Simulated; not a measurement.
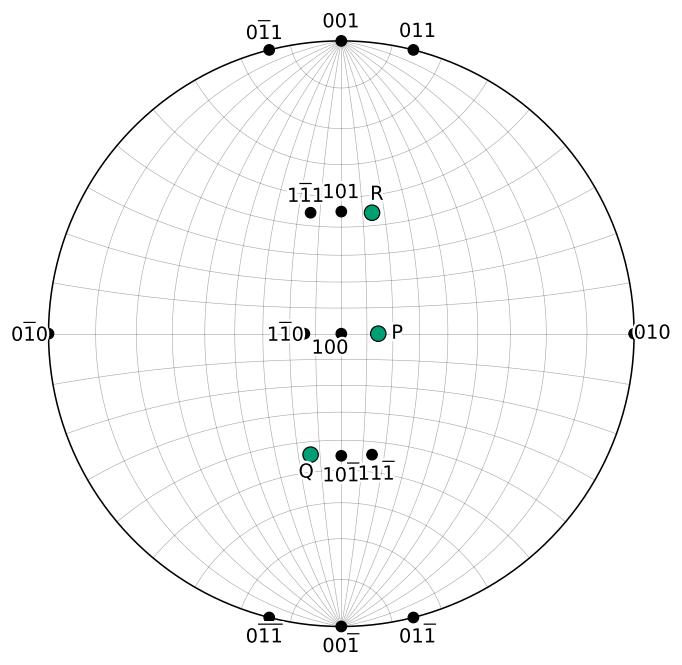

Stereographic projection of plane normals (upper hemisphere) centred on (1 0 0). Crystal: HfGe2, a calculation's input that goes back to an entry of the Crystallography Open Database (an earlier step may have relaxed or displaced it). All values are computed from the atomic coordinates in the standard setting (tolerance 0.002 Å).

a = 3.782 Å, b = 14.747 Å, c = 3.746 Å, α = 90.00°, β = 90.00°, γ = 90.00°.

Q: Index the poles marked P, Q, R.

A: P is (1 1 0), 14.4° from the centre; Q is (1 −1 −1), 46.2° from the centre; R is (1 1 1), 46.2° from the centre.

Q: What is the angle between the normals of (0 1 0) and (1 1 −1), and what are their d_hkl = 1/|g|?

A: 79.8°; d = 14.747 Å and 2.619 Å.

Cost: the PBEsol single point behind this (12 atoms in its input) took 3.3 min (wall time) on 2 threads of Arm Neoverse V2, with a peak memory of 2.6 GiB. The host was shared, and the program was a development build.
